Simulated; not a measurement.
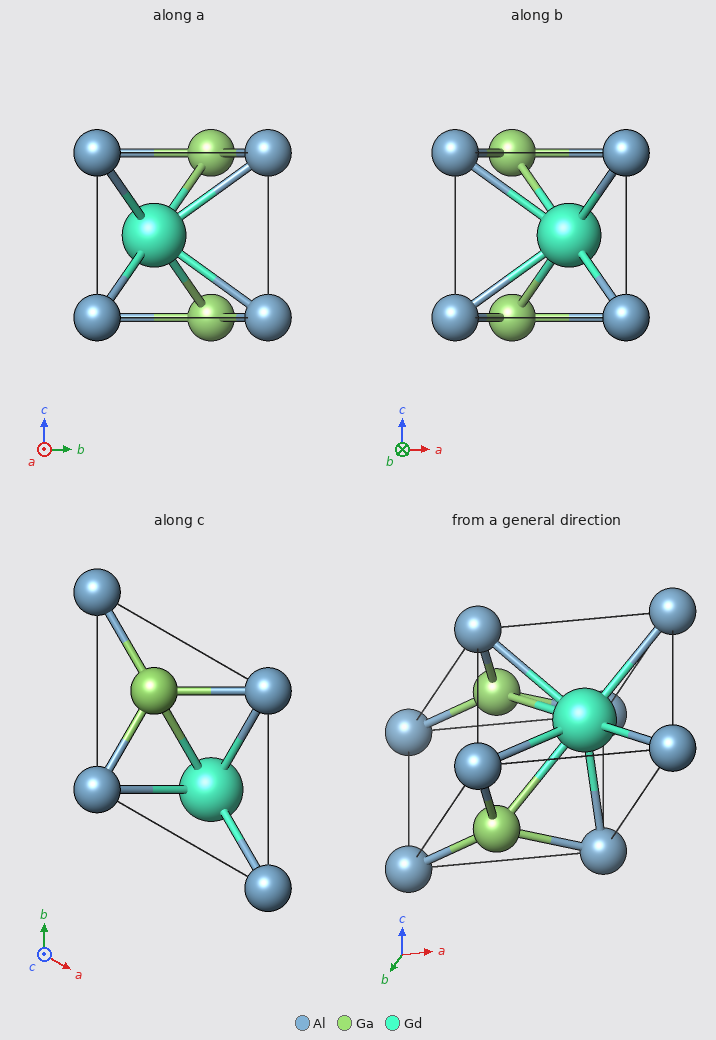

Crystal structure, ball-and-stick style, seen along the a axis, along the b axis, along the c axis and from a general direction. The conventional unit cell is outlined; an atom on or near a face, edge or corner is repeated at each equivalent position.

Size of the cell: a = 4.450 Å, b = 4.450 Å, c = 3.714 Å, α = 90.00°, β = 90.00°, γ = 120.00°.

The composition is GdAlGa.

Question: Which of the 230 space groups is it?

Answer: P-6m2 (No. 187), with Al on 1a, Ga on 1c and Gd on 1f.

Question: Is the bonded network molecular, chain-like, layered or three-dimensional?

Answer: The bonds build a three-dimensional framework.

Its origin is a structure listed in the Materials Project. Earlier steps of the study, as a rule a relaxation of our own, may have changed the cell and positions, so they can lie some per cent off the listed ones. It was set up as input for a calculation with the program.

The LDA+U single point behind this (3 atoms in its input) was stopped at its time limit after 6.7 min of wall time on 4 threads of Arm Neoverse V1, with a peak memory of 4.3 GiB. The host was shared with other jobs. The program was a development build.
